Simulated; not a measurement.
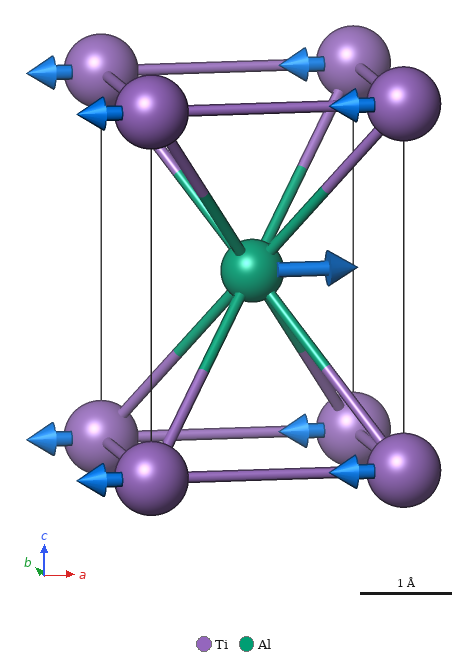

Normal modes of crystalline TiAl at 1.02 times its rest volume, space group P4/mmm (No. 123), at the zone centre. The optical levels lie at 252 (×2), 291 cm⁻¹. One mode is drawn. The blue arrows give the relative displacements of the atoms. Style: ball-and-stick. Shown: the cell of the calculation, slightly off an axis.

Computed with DFT PBE, scalar-relativistic, plane waves, PAW. Settings: plane-wave cutoff 420 eV; k-point mesh 14 × 14 × 10; occupations fermi dirac; smearing width 0.15 eV; no spin polarisation.

The frequencies depend somewhat on the k-mesh and the smearing.

To which level does it belong?

Answer. The level at 252 cm⁻¹. This is the E_u mode (doubly degenerate; one member of the set is drawn), the lowest optical level, infrared-active by symmetry. The Al sublattice moves against the Ti sublattice, along a; the kinetic energy is shared as Al 64 %, Ti 36 %. In this calculation the crystal has no gap, so free carriers would screen its infrared response.

Time and hardware: the PBE phonon run behind this took 59 s (wall time) on one thread of AMD EPYC 7R43 (Zen 3), with a peak memory of 0.81 GiB. Command: `dft run input.yaml --threads 1 --pin off --max-ram 3072MiB --backend cpu --events-out ev --progress --plain --runs-dir out`. The host was shared with other jobs. The program was a development build.
